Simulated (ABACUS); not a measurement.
**Geometry relaxation of Ir (part 1 of 2)**

System: Ir (Fm-3m, 1 atom in the cell).
Method: Kohn-Sham DFT of a periodic cell, TM, SG15 ONCV 1.2 PBE, no spin polarisation (ABACUS 3.10.1).

The structure derives from an entry of the Crystallography Open Database.

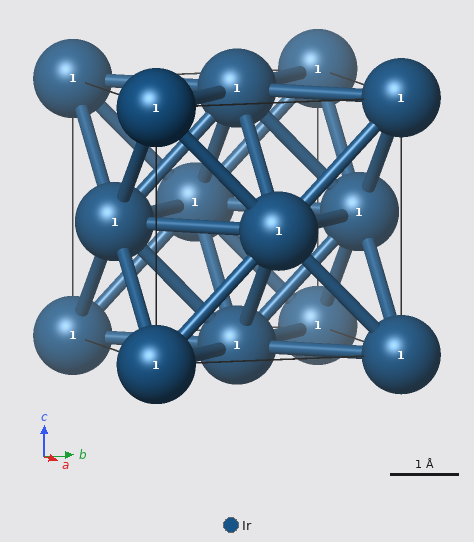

Figure 1. The starting structure (ball-and-stick view of the cell 4 times as large as that of the calculation, set on its symmetry axes, seen slightly off an axis; atoms are numbered from 1 in the order of the input). Near neighbours in the crystal (not all of them lie inside the picture): Ir has 12 Ir at 2.71 Å.

**Input file**
```
INPUT_PARAMETERS
suffix              Ir
calculation         cell-relax
basis_type          pw
pseudo_dir          ./
symmetry            1
dft_functional      MGGA_X_TM+MGGA_C_TM
ecutwfc             79
pseudo_rcut         10
nspin               1
nbands              13
ks_solver           dav
smearing_method     fd
smearing_sigma      0.00367493
scf_thr             1e-08
scf_nmax            100
mixing_type         broyden
mixing_beta         0.7
cal_force           1
cal_stress          1
mixing_tau          1
relax_nmax          60
force_thr_ev        0.02
relax_method        cg
out_stru            1
stress_thr          1
kpar                4
```

**File STRU**
```
ATOMIC_SPECIES
Ir 192.2170 Ir_ONCV_PBE-1.2.upf

LATTICE_CONSTANT
5.1193956283

LATTICE_VECTORS
0.0000000000 0.7071067812 0.7071067812
0.7071067812 0.0000000000 0.7071067812
0.7071067812 0.7071067812 0.0000000000

ATOMIC_POSITIONS
Cartesian

Ir
0.0
1
0.0000000000 0.0000000000 0.0000000000 1 1 1
```

**File KPT**
```
K_POINTS
0
Gamma
8 8 8 0 0 0
```

Machine: 4 threads of AMD EPYC (Zen 5), 16 GiB of memory available, shared host.

Run as:
```bash
OMP_NUM_THREADS=1 mpirun -np 4 abacus > log
```

**What the program printed**
```
ABACUS v3.10.1

               Atomic-orbital Based Ab-initio Computation at UStc

 ------------------------------------------------------------------------------------

 READING GENERAL INFORMATION
                           global_out_dir = OUT.Ir/
                           global_in_card = INPUT
                               pseudo_dir = ./
                              orbital_dir =
                                    DSIZE = 4
                                    GSIZE = 1

 READING UNITCELL INFORMATION
                                    ntype = 1
                  lattice constant (Bohr) = 5.1194
              lattice constant (Angstrom) = 2.70907

 READING ATOM TYPE 1
                               atom label = Ir
                      L=0, number of zeta = 1
                      L=1, number of zeta = 1
                      L=2, number of zeta = 1
             number of atom for this type = 1

                        TOTAL ATOM NUMBER = 1
CARTESIAN COORDINATES ( UNIT =       5.119395628300 Bohr ).
    atom                   x                   y                   z     mag                  vx                  vy                  vz
tauc_Ir1            0.0000000000        0.0000000000        0.0000000000  0.0000        0.0000000000        0.0000000000        0.0000000000

                          Volume (Bohr^3) = 94.8727
                             Volume (A^3) = 14.0587

 Lattice vectors: (Cartesian coordinate: in unit of a_0)
                   +0           +0.707107           +0.707107
            +0.707107                  +0           +0.707107
            +0.707107           +0.707107                  +0
 Reciprocal vectors: (Cartesian coordinate: in unit of 2 pi/a_0)
            -0.707107           +0.707107           +0.707107
            +0.707107           -0.707107           +0.707107
            +0.707107           +0.707107           -0.707107
 The esolver type has been set to : ksdft_pw

                PAO radial cut off (Bohr) = 10

 Read in pseudopotential file is Ir_ONCV_PBE-1.2.upf
                     pseudopotential type = NC
          exchange-correlation functional = PBE
                 nonlocal core correction = 0
                        valence electrons = 17
                                     lmax = 3
                           number of zeta = 0
                     number of projectors = 8
                           L of projector = 0
                           L of projector = 0
                           L of projector = 1
                           L of projector = 1
                           L of projector = 2
                           L of projector = 2
                           L of projector = 3
                           L of projector = 3
 XC functional updated to : MGGA_X_TM+MGGA_C_TM
          exchange-correlation functional = MGGA_X_TM+MGGA_C_TM
     initial pseudo atomic orbital number = 0

 SETUP THE ELECTRONS NUMBER
            electron number of element Ir = 17
      total electron number of element Ir = 17
            AUTOSET number of electrons:  = 17
                           occupied bands = 9
                                   NBANDS = 13
                                   NLOCAL = 9

%%%%%%%%%%%%%%%%%%%%%%%%%%%%%%%%%%%%%%%%%%%%%%%%%%%%%%%%%%%%%%%%%%%%%%%%%%%%%%%%%%%%%%%%%%%%%%%%%%%%%%%%%%
 Warning: the number of valence electrons in pseudopotential > 9 for Ir: [Xe] 4f14 5d7 6s2
 Pseudopotentials with additional electrons can yield (more) accurate outcomes, but may be less efficient.
 If you're confident that your chosen pseudopotential is appropriate, you can safely ignore this warning.
%%%%%%%%%%%%%%%%%%%%%%%%%%%%%%%%%%%%%%%%%%%%%%%%%%%%%%%%%%%%%%%%%%%%%%%%%%%%%%%%%%%%%%%%%%%%%%%%%%%%%%%%%%

 SETUP THE PLANE WAVE BASIS
 energy cutoff for charge/potential (unit:Ry) = 316
            fft grid for charge/potential = [ 30, 30, 30 ]
                        fft grid division = [ 1, 1, 1 ]
        big fft grid for charge/potential = [ 30, 30, 30 ]
                                     nbxx = 27000
                                     nrxx = 27000

 SETUP PLANE WAVES FOR CHARGE/POTENTIAL
                    number of plane waves = 9089
                         number of sticks = 583

 PARALLEL PW FOR CHARGE/POTENTIAL
     PROC   COLUMNS(POT)             PW
        1            583           9089
 --------------- sum -------------------
        1            583           9089
                            number of |g| = 142
                                  max |g| = 209.5
                                  min |g| = 0

----------- Double Check Mixing Parameters Begin ------------
mixing_type: broyden
mixing_beta: 0.7
mixing_gg0: 1
mixing_gg0_min: 0.1
mixing_ndim: 8
----------- Double Check Mixing Parameters End ------------

 LATTICE VECTORS: (CARTESIAN COORDINATE: IN UNIT OF A0)
                   +0           +0.707107           +0.707107
            +0.707107                  +0           +0.707107
            +0.707107           +0.707107                  +0
                       right hand lattice = 1
                                   NORM_A = 1
                                   NORM_B = 1
                                   NORM_C = 1
                           ALPHA (DEGREE) = 60
                           BETA  (DEGREE) = 60
                           GAMMA (DEGREE) = 60

 The lattice vectors have been changed (STRU_SIMPLE.cif)

(for optimal symmetric configuration:)
                             BRAVAIS TYPE = 3
                     BRAVAIS LATTICE NAME = 03. Cubic F (face-centered)
                                    ibrav = 3
                                    IBRAV = 3
                                  BRAVAIS = FACE CENTERED CUBIC
                       LATTICE CONSTANT A = 1.41421
Original cell was already a primitive cell.
                        ROTATION MATRICES = 48
              PURE POINT GROUP OPERATIONS = 48
                   SPACE GROUP OPERATIONS = 48
                              POINT GROUP = O_h
               POINT GROUP IN SPACE GROUP = O_h

 SETUP K-POINTS
                                    nspin = 1
                   Input type of k points = Monkhorst-Pack(Gamma)
                                   nkstot = 512
                       right hand lattice = 1
(for reciprocal lattice: )
                             BRAVAIS TYPE = 2
                     BRAVAIS LATTICE NAME = 02. Cubic I (body-centered)
                                    ibrav = 2
                       right hand lattice = 1
(for k-lattice: )
                             BRAVAIS TYPE = 2
                     BRAVAIS LATTICE NAME = 02. Cubic I (body-centered)
                                    ibrav = 2
                       right hand lattice = 1
                        ROTATION MATRICES = 48
                               nkstot_ibz = 29
K-POINTS REDUCTION ACCORDING TO SYMMETRY
     IBZ    DIRECT_X    DIRECT_Y    DIRECT_Z  WEIGHT  ibz2bz
       1  0.00000000  0.00000000  0.00000000  0.0020       0
       2  0.12500000  0.12500000  0.12500000  0.0156       1
       3  0.25000000  0.25000000  0.25000000  0.0156       2
       4  0.37500000  0.37500000  0.37500000  0.0156       3
       5  0.50000000  0.50000000  0.50000000  0.0078       4
       6  0.12500000  0.12500000  0.00000000  0.0117       9
       7  0.25000000  0.25000000  0.12500000  0.0469      10
       8  0.37500000  0.37500000  0.25000000  0.0469      11
       9  0.50000000  0.50000000  0.37500000  0.0469      12
      10  0.50000000  0.37500000  0.37500000  0.0469      13
      11  0.37500000  0.25000000  0.25000000  0.0469      14
      12  0.12500000  0.12500000  0.25000000  0.0234      15
      13  0.25000000  0.25000000  0.00000000  0.0117      18
      14  0.37500000  0.37500000  0.12500000  0.0469      19
      15  0.50000000  0.50000000  0.25000000  0.0469      20
      16 -0.37500000  0.37500000  0.37500000  0.0469      21
      17  0.50000000  0.25000000  0.25000000  0.0234      22
      18  0.37500000  0.37500000  0.00000000  0.0117      27
      19  0.50000000  0.50000000  0.12500000  0.0469      28
      20 -0.25000000  0.37500000  0.37500000  0.0234      29
      21  0.50000000  0.50000000  0.00000000  0.0059      36
      22  0.37500000  0.25000000  0.12500000  0.0469      83
      23  0.50000000  0.37500000  0.25000000  0.0938      84
      24  0.50000000  0.37500000 -0.37500000  0.0469      85
      25  0.50000000  0.37500000  0.12500000  0.0469      92
      26  0.50000000  0.37500000 -0.25000000  0.0938      93
      27 -0.37500000  0.37500000  0.25000000  0.0469      94
      28 -0.12500000  0.50000000  0.37500000  0.0234     101
      29  0.50000000  0.25000000 -0.25000000  0.0117     166

                               nkstot now = 29
[... K-POINTS DIRECT COORDINATES: 29 rows ...]

           k-point number in this process = 8
       minimum distributed K point number = 7
[... stars of the k points ...]

[... K-POINTS CARTESIAN COORDINATES: 8 rows ...]

[... K-POINTS DIRECT COORDINATES: 8 rows ...]

 SETUP PLANE WAVES FOR WAVE FUNCTIONS
     energy cutoff for wavefunc (unit:Ry) = 79
              fft grid for wave functions = [ 30, 30, 30 ]
                    number of plane waves = 1459
                         number of sticks = 163

 PARALLEL PW FOR WAVE FUNCTIONS
     PROC   COLUMNS(POT)             PW
        1            163           1459
 --------------- sum -------------------
        1            163           1459

 SETUP NONLOCAL PSEUDOPOTENTIALS IN PLANE WAVE BASIS
 Ir non-local projectors:
 projector 1 L=0
 projector 2 L=0
 projector 3 L=1
 projector 4 L=1
 projector 5 L=2
 projector 6 L=2
 projector 7 L=3
 projector 8 L=3
      TOTAL NUMBER OF NONLOCAL PROJECTORS = 32

 Init Non-Local PseudoPotential table :
 Init Non-Local-Pseudopotential done.

                                     npwx = 1158

 -------------------------------------------
 STEP OF RELAXATION : 1
 -------------------------------------------
                                 init_chg = atomic

 PW ALGORITHM --------------- ION=   1  ELEC=   1--------------------------------
 Notice: Threshold on eigenvalues was too large.
 hsover_error=0.17 > DRHO=0.026708
 Origin diag ethr = 0.01
 New diag ethr = 0.000157106

 Density error is 0.0234181100537
                          Error Threshold = 0.000157105895998
----------------------------------------------------------
     Energy           Rydberg                 eV
----------------------------------------------------------
 E_KohnSham     -212.2429640369      -2887.7136713115
 E_Harris       -213.2189402734      -2900.9925092393
 E_Fermi        1.9667070128         26.7584216708
----------------------------------------------------------

 PW ALGORITHM --------------- ION=   1  ELEC=   2--------------------------------

 Density error is 0.00100420594795
                          Error Threshold = 0.000137753588551
----------------------------------------------------------
     Energy           Rydberg                 eV
----------------------------------------------------------
 E_KohnSham     -212.2640843893      -2888.0010284476
 E_Harris       -212.0767320401      -2885.4519689642
 E_Fermi        1.9107503612         25.9970923678
----------------------------------------------------------

 PW ALGORITHM --------------- ION=   1  ELEC=   3--------------------------------

 Density error is 0.000279854885009
                          Error Threshold = 5.90709381145e-06
----------------------------------------------------------
     Energy           Rydberg                 eV
----------------------------------------------------------
 E_KohnSham     -212.2663256212      -2888.0315219716
 E_Harris       -212.3679545896      -2889.4142550244
 E_Fermi        1.9166598981         26.0774957417
----------------------------------------------------------

 PW ALGORITHM --------------- ION=   1  ELEC=   4--------------------------------

 Density error is 1.40545159662e-05
                          Error Threshold = 1.64620520593e-06
----------------------------------------------------------
     Energy           Rydberg                 eV
----------------------------------------------------------
 E_KohnSham     -212.2665044266      -2888.0339547439
 E_Harris       -212.2323317665      -2887.5690118506
 E_Fermi        1.9135093502         26.0346303385
----------------------------------------------------------

 PW ALGORITHM --------------- ION=   1  ELEC=   5--------------------------------

 Density error is 4.65960377697e-07
                          Error Threshold = 8.26736233307e-08
----------------------------------------------------------
     Energy           Rydberg                 eV
```
